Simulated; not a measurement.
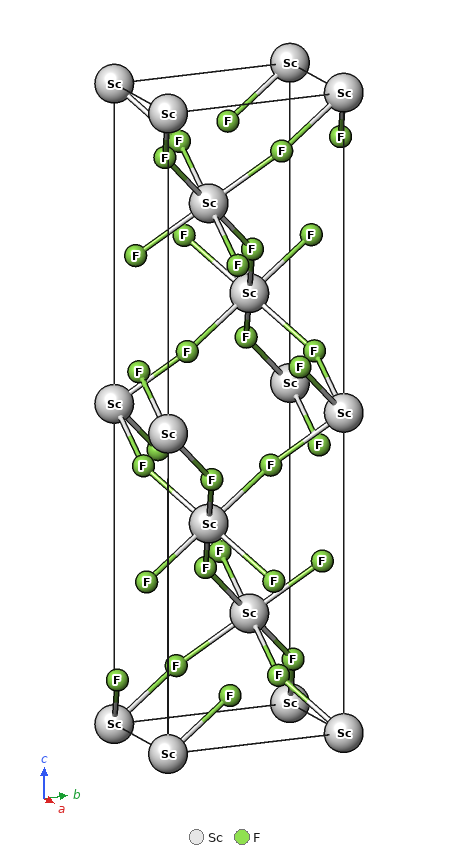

An orthographic ball-and-stick view of the structure, slightly off an axis. One conventional unit cell is outlined, and atoms on its boundary appear in each equivalent place. Cell: a = 5.18 Å, b = 5.18 Å, c = 13.94 Å, α = 90.00°, β = 90.00°, γ = 120.00°.

The structure is an entry, possibly a prediction, of the Crystallography Open Database, scaled to 96.4 % of the listed volume; no relaxation was done. The program was used for an electronic-structure calculation on it.

What is this?

Answer. The compound is ScF₃. The structure has R-3c (No. 167) symmetry and a rhombohedral (trigonal R) lattice. Content of the cell: 6 Sc, 18 F (Z = 6). Around each Sc lie six F in an octahedral arrangement at about 2.0 Å. Around each F lie two Sc in a bent arrangement at about 2.0 Å. The bonds build a three-dimensional framework.

Calculation details: unnamed code, DFT, PAW plane waves, PBE; a plane-wave cutoff of 420 eV, k-points about 0.25 Å⁻¹ apart, Fermi-Dirac smearing of 0.037 eV, no spin polarisation.

Metal or not?

Answer. An insulator at this level, with a gap of 7.07 eV on the k-mesh.

What charge does Bader's analysis assign to each element?

Answer. Sc +2.20 e; F -0.73 e.

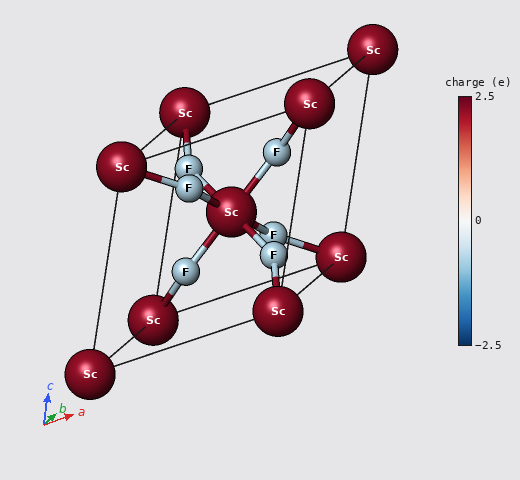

The atoms coloured by those charges. The run's cell of 8 atoms is drawn in a reduced setting, so axes and origin can differ from the first picture.

Are forces and stress small enough to call this relaxed?

Answer. No. The largest force is 0.50 eV/Å, on F. The pressure is 13.2 GPa, so the cell would expand.

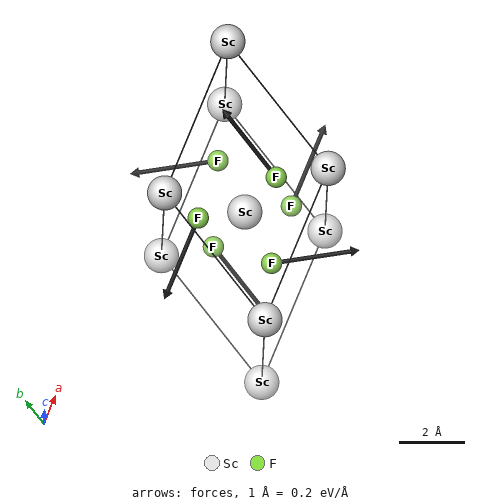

The forces as arrows. The run's cell of 8 atoms is drawn in a reduced setting, so axes and origin can differ from the first picture.

Run time: the run behind this (8 atoms in its input) took 56 s on one thread (processor not recorded). The program was a development build.
